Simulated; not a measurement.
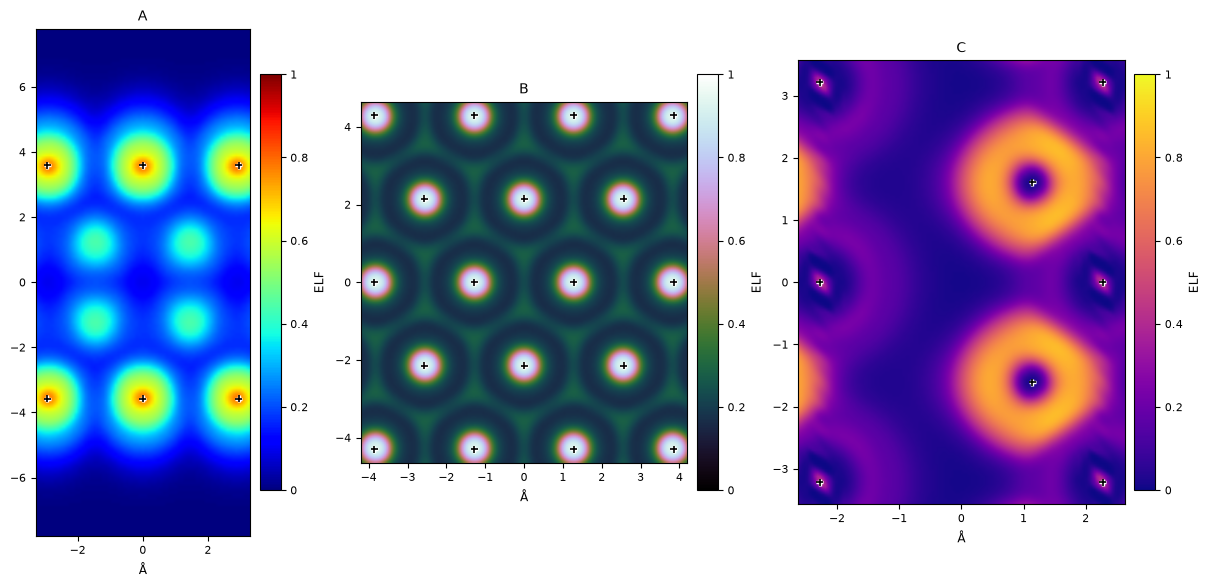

The electron localisation function of 3 systems, each on a plane through atoms (crosses mark nuclei in the plane).

Theory: DFT PBE, scalar-relativistic, plane waves, PAW.

System 1: Au (slab), the (100) plane of the calculation cell, a cut from vacuum to vacuum. 

```yaml
crystal:
  lattice:
    - [17.64138, 0.00000, 0.00000]
    - [-1.47012, 2.54631, 0.00000]
    - [0.00000, 0.00000, 21.60275]
  atoms:
    - { symbol: Au, position: [0.00000, 0.00000, 0.06944] }
    - { symbol: Au, position: [0.05556, 0.66667, 0.18056] }
    - { symbol: Au, position: [0.11111, 0.33333, 0.28997] }
    - { symbol: Au, position: [0.16667, 0.00000, 0.06944] }
    - { symbol: Au, position: [0.22222, 0.66667, 0.18056] }
    - { symbol: Au, position: [0.27778, 0.33333, 0.28997] }
    - { symbol: Au, position: [0.33333, 0.00000, 0.06944] }
    - { symbol: Au, position: [0.38889, 0.66667, 0.18056] }
    - { symbol: Au, position: [0.44444, 0.33333, 0.28997] }
    - { symbol: Au, position: [0.50000, 0.00000, 0.06944] }
    - { symbol: Au, position: [0.55556, 0.66667, 0.18056] }
    - { symbol: Au, position: [0.61111, 0.33333, 0.28997] }
    - { symbol: Au, position: [0.66667, 0.00000, 0.06944] }
    - { symbol: Au, position: [0.72222, 0.66667, 0.18056] }
    - { symbol: Au, position: [0.77778, 0.33333, 0.28997] }
    - { symbol: Au, position: [0.83333, 0.00000, 0.06944] }
    - { symbol: Au, position: [0.88889, 0.66667, 0.18056] }
    - { symbol: Au, position: [0.94444, 0.33333, 0.28997] }
    - { symbol: Au, position: [0.00000, 0.00000, 0.40132] }
    - { symbol: Au, position: [0.16667, 0.00000, 0.40132] }
    - { symbol: Au, position: [0.33333, 0.00000, 0.40132] }
    - { symbol: Au, position: [0.50000, 0.00000, 0.40132] }
    - { symbol: Au, position: [0.66667, 0.00000, 0.40132] }
    - { symbol: Au, position: [0.83333, 0.00000, 0.40132] }
```

System 2: Cu, the (011̄) plane of the conventional cell. Space group I4/mmm; changed on purpose from its base cell (strain +0.000 along x and y, -0.050 along z, atoms carried along); computed pressure about 8 GPa in this cell; computed without spin polarisation.

```
Cu
1.0
     1.81487   -1.81487    0.00000
     1.81487    1.81487    0.00000
     0.00000    0.00000    3.44826
Cu
2
Cartesian
  0.0000 0.0000 0.0000
  1.8149 0.0000 1.7241
```

System 3: GaN, the (011) plane of the conventional cell. Space group F-43m; a cell that goes back to a database of computed crystals (as listed there, or changed since), not necessarily the ambient phase.

```xyz
8
Lattice="4.5485 0.0000 0.0000 0.0000 0.0000 -4.5485 0.0000 4.5485 0.0000" Properties=species:S:1:pos:R:3 pbc="T T T"
Ga    2.2742    0.0000   -2.2742
Ga    0.0000    2.2742   -2.2742
Ga    0.0000    0.0000    0.0000
Ga    2.2742    2.2742    0.0000
N     3.4114    1.1371   -3.4114
N     1.1371    3.4114   -3.4114
N     1.1371    1.1371   -1.1371
N     3.4114    3.4114   -1.1371
```

### Which map belongs to which system?

Panel A is system 1, Au: the plane holds Au. Panel B is system 2, Cu: the plane holds Cu. Cu–Cu (2.50 Å): the ELF is about 0.20 at the midpoint: no shared electron pair shows on this line. Panel C is system 3, GaN: the plane holds Ga and N. Ga–N (1.97 Å): the ELF peaks at about 0.85 in the valence shell of N, 0.7 Å from its nucleus, and is about 0.45 at the midpoint.

Wall time of the runs: PBE single point, 9.4 s on 2 threads; PBE cell relaxation (2 atoms), 12 s on one thread; PBE relaxation (24 atoms), 6.1 min on 4 threads. They ran on Arm Neoverse V2. Launch command of the longest: `dft run input.yaml --threads 4 --pin off --max-ram 11264MiB --backend cpu --events-out ev --progress --plain --runs-dir out`. Each time covers all that its run computed. The hosts were shared, so the times are rough. The program was a development build.
